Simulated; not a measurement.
# Ti (Fm-3m): further runs

Runs on Ti. Level: r2SCAN. Tasks: single point, equation of state.

All numbers are computed with an electronic-structure code; they aren't measurements. Logs are shortened: lines on timing, memory, paths and dates and some standing lists are left out, and cuts for length are marked.

## 1. Starting point

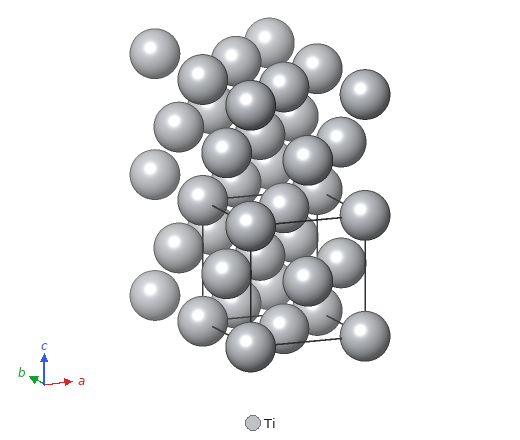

The structure, seen slightly off an axis (titanium light grey).

This isn't the form of Ti at room conditions, which is hcp.

## 2. Single point, r2SCAN, 15.73 Å³/atom (volume scaled by 0.94)

Contents of input.yaml:

```yaml
crystal:
  lattice:
    - [0.0, 1.9885598007, 1.9885598007]
    - [1.9885598007, 0.0, 1.9885598007]
    - [1.9885598007, 1.9885598007, 0.0]
  atoms:
    - { symbol: Ti, position: [0.0, 0.0, 0.0] }
hamiltonian:
  xc: r2scan
  pseudopotentials: { kind: paw }
kpoints:
  mp_grid: { grid: [11, 11, 11] }
scf:
  occupations: { method: fermi_dirac, width: 0.05 }
output:
  forces: true
  stress: true
  eigenvalues: true
  write_density: true
  write_potential: true
  elf: true
  volumetric_format: npy
```

Potentials or basis: built-in PAW.

Launch:

```sh
$ dft run input.yaml --threads 2 --pin off --max-ram 5632MiB --backend cpu --events-out ev --progress --plain --runs-dir out
```

What it wrote:

```text
Warning: RAYON_NUM_THREADS=2 ignored (pool sized by the plan → 2); use --threads N
Engine: dft, aarch64-unknown-linux-gnu
Pseudopotentials: kind: paw
Pseudopotential: Ti, paw, valence charge 12, recommended cutoff 500 eV (meta_gga), Ti.paw
Functional definition: r2SCAN
  parameter k0 = 0.174
  parameter k1 = 0.065
  parameter a1 = 4.9479
  exchange = r2scan_x(k0 = k0, k1 = k1, a1 = a1)
  correlation = r2scan_c
Crystal: 1 atoms, lattice volume = 15.727 Å³
Basis set: ecut = 500 eV, 411 PW (Γ), exchange–correlation on 96×96×96 points (64 copies of the dense FFT grid, shifted against one another)
Bands: 10, of which v1, the nominal top of the filled ones, is band 6 counted from 1 (5 counted from 0)
Symmetry: 48 space group operations
Space group: Fm-3m (ITA 225), of the structure as read, at distance tolerance 2.5e-5 Å
k-points: 56 of 1331
Non-local potential: Ti, projectors of the file, l = 0: 3, l = 1: 2, l = 2: 3, l = 3: 1
PAW form: soft (Blöchl's): semilocal exchange-correlation on the pseudo side does not see the compensation charge
PAW frozen core: Ti, regenerated for the run's functional (the file was generated under x = pbe(κ = 0.804, μ = 0.2195149727645171), c = pbe(β = 0.06672455060314922))
PAW one-centre angular grid: Ti, 590 points (default); XC on 160 Gauss nodes
Initial density: superposition of atomic densities (neutral atoms: chi_scale 0, normalization atom), corrected by the library's trained network
Initial wavefunctions: pseudopotential atomic-orbital guess
Functional: x = r2scan, c = r2scan; τ floored in thin density (d = 2e-4 eV/Å³)
SCF iter   1: F=—  HF=-2504.211944 eV  |F-HF|=—  |Δ(HF+E_count)|=         —  Δρ=1.35e-2  dr2=2.40e-2  dr2_τ=1.17e-2  ethr=1.77e-3  ⟨swp⟩=4.4  Hψ=3045  notcnv=0
preconditioner: auto → none  [metal: Δε(μ)=0.027 eV  Ē_g=4.951 eV  σ=0.050 eV  W_gap=0.13  n_scr=0 (ndim 8)  ℏωp=18.7 eV  f_vac=0.000  D(μ)=1.28/eV (n_scr^D=14)]
SCF iter   2: F=—  HF=-2504.245717 eV  |F-HF|=—  |Δ(HF+E_count)|=   3.38e-2  Δρ=4.02e-3  dr2=1.39e-3  dr2_τ=5.36e-4  ethr=2.00e-4  ⟨swp⟩=2.7  Hψ=1516  notcnv=0
SCF iter   3: F=—  HF=-2504.245812 eV  |F-HF|=—  |Δ(HF+E_count)|=   9.52e-5  Δρ=1.74e-3  dr2=1.35e-4  dr2_τ=6.14e-5  ethr=1.16e-5  ⟨swp⟩=3.0  Hψ=1106  notcnv=0
SCF iter   4: F=—  HF=-2504.246248 eV  |F-HF|=—  |Δ(HF+E_count)|=   4.36e-4  Δρ=1.26e-4  dr2=9.21e-7  dr2_τ=4.28e-7  ethr=1.13e-6  ⟨swp⟩=2.0  Hψ=894  notcnv=0
SCF iter   5: F=—  HF=-2504.246249 eV  |F-HF|=—  |Δ(HF+E_count)|=   1.44e-6  Δρ=3.09e-5  dr2=8.42e-8  dr2_τ=8.14e-9  ethr=7.67e-9  ⟨swp⟩=2.1  Hψ=850  notcnv=0
SCF iter   6: F=-2504.246249 eV  HF=-2504.246249 eV  |F-HF|=1.21e-8  |Δ(HF+E_count)|=   1.01e-7  Δρ=1.10e-5  dr2=1.27e-8  dr2_τ=9.11e-10  ethr=7.01e-10  ⟨swp⟩=4.9  Hψ=2789  notcnv=0
SCF 1 converged in 6 iterations: F = -2504.246249 eV  dr2 = 1.27e-8
SCF converged after 6 iterations
Free energy (F): -2504.246249 eV
Harris-Foulkes:  -2504.246249 eV  (|F-HF|=1.21e-8)
Internal energy: -2504.236055 eV  (E = F + TS)
E sigma→0 (E₀):  -2504.241152 eV
Entropy (-TS):   -0.010194 eV (-10.194 meV/atom)
Fermi energy:    14.891814 eV
--- Per-component energies (eV) ---
  E_band       = -149.330528
  E_kinetic    = 275.455908
  E_local      = -755.355564  (includes V_loc(G=0)·N_el)
  E_nonlocal   = 7.750588
  E_hartree    = 314.322510
  E_xc         = -93.647419
  E_vxc        = -133.988920  (∫ρ·V_xc dr)
  E_paw        = -1057.305048  (= ΣΔE_a)
  E_vpaw       = -181.082545  (= ΣTr[D̂ρ^β])
  E_aug_tail   = 0.000102  (compensation charges beyond the density's cutoff)
  E_vtau       = 9.248545  (kinetic-family band-sum trace: ∫τ·v_τ [+ j·A + Jᵃ·Aᵃ] dr)
  E_ewald      = -1195.203676
  E_core_change = -0.253457  (= ΣΔE_core)
  E_smearing   = -0.010194  (= −TS)
  E_closure    = 0.000000  (closes the sum)
  Σ components = -2504.246249   (vs F -2504.246249, Δ=0.00e0)
--- Forces (eV/Å), atoms counted from 1 ---
  atom   1  Ti    -0.00000000    -0.00000000     0.00000000
  max |Σ_I F_I| component: 6.98e-32 eV/Å
--- Stress (GPa, compression-positive) ---
       12.559810       0.000000      -0.000000
        0.000000      12.559810       0.000000
        0.000000       0.000000      12.559810
  P = ⅓ Tr σ = 12.5598 GPa (125.598 kbar)
--- Band table (eV; the first three rows and the last of 56) ---
  k-point 0: bands = ["-43.9721", "-18.6350", "-18.6350", "-18.6350", "8.1982", "15.9659", "15.9659", "15.9659", "18.0086", "18.0086"]
  k-point 1: bands = ["-43.9571", "-18.7145", "-18.6445", "-18.6445", "8.5030", "15.7635", "16.0749", "16.0749", "17.9349", "17.9349"]
  k-point 2: bands = ["-43.9167", "-18.9246", "-18.6698", "-18.6698", "9.3510", "15.3001", "16.2741", "16.2741", "17.8698", "17.8698"]
  k-point 55: bands = ["-43.7201", "-19.2794", "-19.2275", "-18.9582", "13.1106", "14.1209", "14.7434", "17.5711", "19.3619", "24.2863"]
```

It took 1.2 s on 2 threads of Arm Neoverse V2, shared host; peak memory 0.33 GiB.

Results:

```
Free energy            : -2504.2462 eV
Pressure               : 12.6 GPa
Band gap on the k mesh : none (metal or under the smearing width)
```

## 3. Single point, r2SCAN, 16.06 Å³/atom (volume scaled by 0.96)

Contents of input.yaml:

```yaml
crystal:
  lattice:
    - [0.0, 2.0025642044, 2.0025642044]
    - [2.0025642044, 0.0, 2.0025642044]
    - [2.0025642044, 2.0025642044, 0.0]
  atoms:
    - { symbol: Ti, position: [0.0, 0.0, 0.0] }
hamiltonian:
  xc: r2scan
  pseudopotentials: { kind: paw }
kpoints:
  mp_grid: { grid: [11, 11, 11] }
scf:
  occupations: { method: fermi_dirac, width: 0.05 }
output:
  forces: true
  stress: true
  eigenvalues: true
```

Potentials or basis: built-in PAW.

Launch:

```sh
$ dft run input.yaml --threads 2 --pin off --max-ram 5632MiB --backend cpu --events-out ev --progress --plain --runs-dir out
```

It took 1 s on 2 threads of Arm Neoverse V2, shared host; peak memory 0.32 GiB.

The run converged. Its results:

| Item | Value |
| --- | --- |
| Free energy | -2504.2693 eV |
| Pressure | 9.6 GPa |
| Band gap on the k mesh | none (metal or under the smearing width) |

## 4. Single point, r2SCAN, 16.40 Å³/atom (volume scaled by 0.98)

Changes to input.yaml since step 3:

```diff
@@ -2,5 +2,5 @@
   lattice:
-    - [0.0, 2.0025642044, 2.0025642044]
-    - [2.0025642044, 0.0, 2.0025642044]
-    - [2.0025642044, 2.0025642044, 0.0]
+    - [0.0, 2.0163754284, 2.0163754284]
+    - [2.0163754284, 0.0, 2.0163754284]
+    - [2.0163754284, 2.0163754284, 0.0]
   atoms:
```

Launch:

```sh
$ dft run input.yaml --threads 2 --pin off --max-ram 5632MiB --backend cpu --events-out ev --progress --plain --runs-dir out
```

It took 1 s on 2 threads of Arm Neoverse V2, shared host; peak memory 0.32 GiB.

Results (log left out):

| Quantity | Value |
| --- | --- |
| Free energy | -2504.2863 eV |
| Pressure | 6.8 GPa |
| Band gap on the k mesh | none (metal or under the smearing width) |

## 5. Single point, r2SCAN, 16.73 Å³/atom

Changes to input.yaml since step 4:

```diff
@@ -2,5 +2,5 @@
   lattice:
-    - [0.0, 2.0163754284, 2.0163754284]
-    - [2.0163754284, 0.0, 2.0163754284]
-    - [2.0163754284, 2.0163754284, 0.0]
+    - [0.0, 2.03, 2.03]
+    - [2.03, 0.0, 2.03]
+    - [2.03, 2.03, 0.0]
   atoms:
```

Launch:

```sh
$ dft run input.yaml --threads 2 --pin off --max-ram 5632MiB --backend cpu --events-out ev --progress --plain --runs-dir out
```

Wall time 1 s (2 threads of Arm Neoverse V2, shared host); peak memory 0.33 GiB.

Results (log left out):

| Quantity | Value |
| --- | --- |
| Free energy | -2504.2978 eV |
| Pressure | 4.2 GPa |
| Band gap on the k mesh | none (metal or under the smearing width) |

## 6. Single point, r2SCAN, 17.07 Å³/atom (volume scaled by 1.02)

Changes to input.yaml since step 5:

```diff
@@ -2,5 +2,5 @@
   lattice:
-    - [0.0, 2.03, 2.03]
-    - [2.03, 0.0, 2.03]
-    - [2.03, 2.03, 0.0]
+    - [0.0, 2.0434441004, 2.0434441004]
+    - [2.0434441004, 0.0, 2.0434441004]
+    - [2.0434441004, 2.0434441004, 0.0]
   atoms:
```

Potentials or basis: built-in PAW.

Launch:

```sh
$ dft run input.yaml --threads 2 --pin off --max-ram 5632MiB --backend cpu --events-out ev --progress --plain --runs-dir out
```

Wall time 1 s (2 threads of Arm Neoverse V2, shared host); peak memory 0.32 GiB.

Results (log left out):

```yaml
Free_energy: -2504.3041 eV
Pressure: 1.9 GPa
Band_gap_on_the_k_mesh: none (metal or under the smearing width)
```

## 7. Single point, r2SCAN, 17.40 Å³/atom (volume scaled by 1.04)

Changes to input.yaml since step 6:

```diff
@@ -2,5 +2,5 @@
   lattice:
-    - [0.0, 2.0434441004, 2.0434441004]
-    - [2.0434441004, 0.0, 2.0434441004]
-    - [2.0434441004, 2.0434441004, 0.0]
+    - [0.0, 2.0567135898, 2.0567135898]
+    - [2.0567135898, 0.0, 2.0567135898]
+    - [2.0567135898, 2.0567135898, 0.0]
   atoms:
```

Launch:

```sh
$ dft run input.yaml --threads 2 --pin off --max-ram 5632MiB --backend cpu --events-out ev --progress --plain --runs-dir out
```

Run time: 1 s. Hardware: 2 threads of Arm Neoverse V2, shared host; peak memory 0.32 GiB.

It converged, with:

| Item | Value |
| --- | --- |
| Free energy | -2504.3058 eV |
| Pressure | -0.3 GPa |
| Band gap on the k mesh | none (metal or under the smearing width) |

## 8. Single point, r2SCAN, 17.73 Å³/atom (volume scaled by 1.06)

Changes to input.yaml since step 7:

```diff
@@ -2,5 +2,5 @@
   lattice:
-    - [0.0, 2.0567135898, 2.0567135898]
-    - [2.0567135898, 0.0, 2.0567135898]
-    - [2.0567135898, 2.0567135898, 0.0]
+    - [0.0, 2.0698140295, 2.0698140295]
+    - [2.0698140295, 0.0, 2.0698140295]
+    - [2.0698140295, 2.0698140295, 0.0]
   atoms:
```

Launch:

```sh
$ dft run input.yaml --threads 2 --pin off --max-ram 5632MiB --backend cpu --events-out ev --progress --plain --runs-dir out
```

It took 1 s on 2 threads of Arm Neoverse V2, shared host; peak memory 0.32 GiB.

It converged, with:

```
Free energy            : -2504.3030 eV
Pressure               : -2.3 GPa
Band gap on the k mesh : none (metal or under the smearing width)
```

## 9. Equation of state, r2SCAN

Potentials or basis: built-in PAW.

This step only gathers the single runs of the series.

Results:

| Property | Result |
| --- | --- |
| Equilibrium volume | 17.35 Å³/atom |
| Bulk modulus | 110 GPa |
| Pressure derivative of the bulk modulus | 3.1 |

Energy against volume, from the lowest point:
```csv
volume (Å³/atom),energy (meV/atom)
15.727,59.51
16.062,36.46
16.396,19.43
16.731,7.96
17.065,1.62
17.400,0.00
17.735,2.80
```

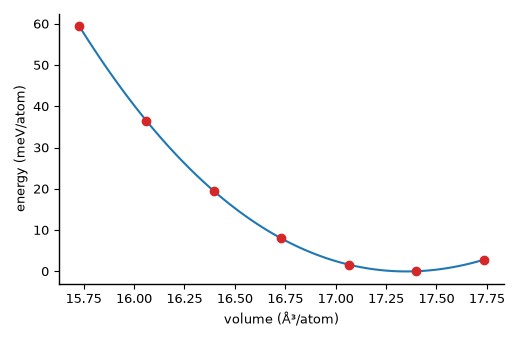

E(V) and its fit.

Caveat: the PAW data sets were made with another functional, which shifts forces and pressure a little.
